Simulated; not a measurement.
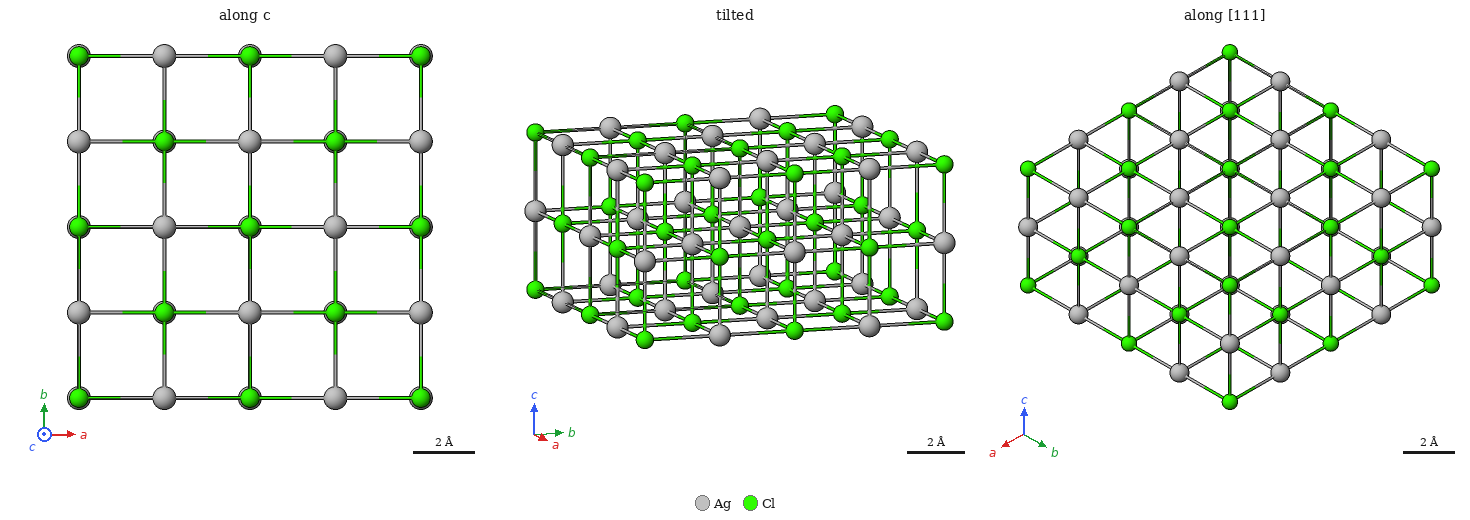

This ball-and-stick model is shown along the c axis, slightly off an axis and along [111]. One conventional unit cell is drawn solid; the view covers 2×2×1 cells. Cell: a = 5.619 Å, b = 5.619 Å, c = 5.619 Å, α = 90.00°, β = 90.00°, γ = 90.00°.

- The formula is AgCl.
- It is face-centred cubic, space group Fm-3m (No. 225).
- The prototype is rock salt (NaCl type).
- With Z = 4, the cell contains 4 Ag, 4 Cl.
- Around each Ag lie six Cl in an octahedral arrangement at about 2.8 Å. Around each Cl lie six Ag in an octahedral arrangement at about 2.8 Å.
- The bonds build a three-dimensional framework.

The initial geometry was a structure as deposited in the Crystallography Open Database. The cell was then strained or its atoms displaced on purpose. It went into a calculation with the program.

The run behind this (2 atoms in its input) took 6 s of wall time on one thread of Arm Neoverse V2, with a peak memory of 0.29 GiB. The host was shared with other jobs. The program was a development build.
